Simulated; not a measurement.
```
Co
1.0
     2.48736    0.00000    0.00000
    -1.24368    2.15412    0.00000
     0.00000    0.00000    4.06329
Co
2
Direct
  0.33333 0.66667 0.74014
  0.66667 0.33333 0.25986
```

Space group P-3m1; a structure from a database of computed crystals, not necessarily the ambient phase; not relaxed (largest force 0.5 eV/Å); computed pressure about 11 GPa in this cell; spin-polarised.

Level of theory: Kohn-Sham DFT of a periodic cell, HSE03, built-in PAW.

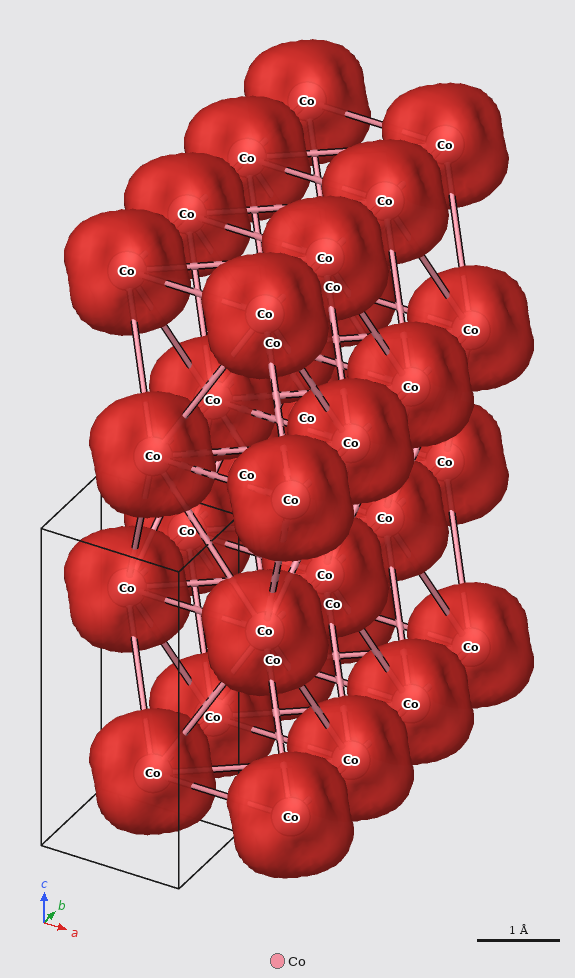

Co. Isosurfaces of the magnetisation density (up minus down) at +0.2 (red) and −0.2 e/Å³ (blue), seen at an oblique angle. Sticks mark near contacts.

The density is the valence pseudo-density of a PAW calculation; it isn't the true density close to the nuclei.

Where is the spin, and how is it ordered?

Answer. The spin density sits on Co: +1.9 μB (×2) in one cell of 2 atoms: parallel moments (a ferromagnetic arrangement) in this solution. The cell of the calculation (2 atoms) carries 3.5 μB of net spin moment. Only one sign reaches the isovalue.

Run time: the HSE03 band structure behind this (2 atoms in its input) took 1.8 min on one NVIDIA H100 GPU, with 2 threads of AMD EPYC 7R13 (Zen 3). The host was shared, so the time is rough. The program was a development build.
